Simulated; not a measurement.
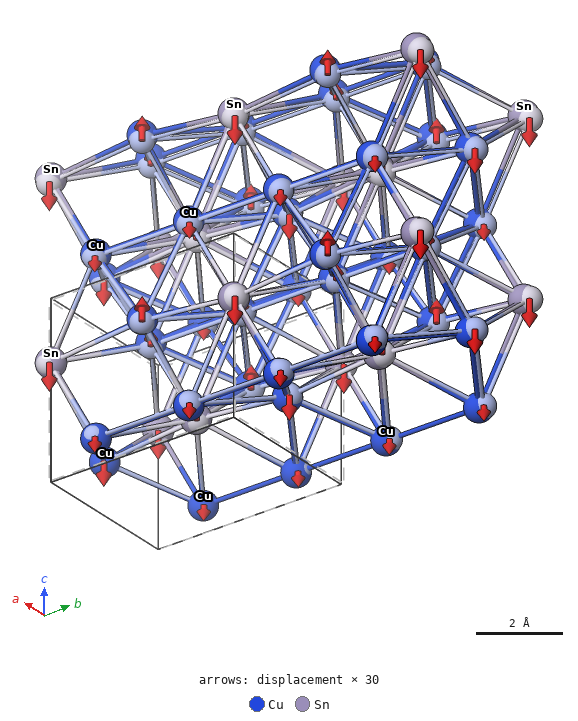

Solid Cu3Sn (set up in Pmmn), drawn pale, and a changed version of it, drawn solid. The red arrows show how the atoms are displaced (without the part that the change of the cell carries along), magnified 30 times. A ball-and-stick model of the cell of the calculation, repeated 1 × 2 × 2 with one cell outlined, seen from a free direction.

Theory: DFT PBEsol, scalar-relativistic, plane waves, PAW. Settings: plane-wave cutoff 420 eV; k-point mesh 8 × 8 × 8; occupations gaussian; smearing width 0.1 eV; no spin polarisation.

Question: What was done to the structure, and with what result?

Answer: Biaxial strain in the a–b plane, −1.5 %, is applied. The c axis and the atoms are relaxed. The energy rises by 3.2 meV per atom. Pressure: 0.0 GPa before, 1.8 GPa after. The principal stresses (compression positive) are 2.8 GPa along b, 2.7 GPa along a, none along the third axis. Both are metals. Cell: a 4.237 → 4.174 Å (−1.5 %), b 5.444 → 5.362 Å (−1.5 %), c 4.798 → 4.893 Å (+2.0 %). Volume −1.1 %. The largest moves relative to the cell, 0.026 Å, are those of Sn atoms. Largest moves by element: Sn 0.026 Å, Cu 0.022 Å. Near-neighbour distances before and after: Cu–Sn 2.748 → 2.771 to 2.789 Å, Cu–Cu 2.763 → 2.723 Å, Cu–Cu 2.681 → 2.640 Å, Cu–Cu 2.598 → 2.563 Å. The space group stays Pmmn (No. 59).

Wall times with 8 atoms in the input, where recorded: PBEsol single point, 34 s on 2 threads of Arm Neoverse V2; PBEsol cell relaxation, 2.4 min on 2 threads of Intel Xeon 6975P-C (Granite Rapids). Launch command: `dft run input.yaml --threads 2 --pin off --max-ram 5120MiB --backend cpu --events-out ev --progress --plain --runs-dir out`. This isn't a like-for-like benchmark. The hosts were shared, so the times are rough. The program was a development build.
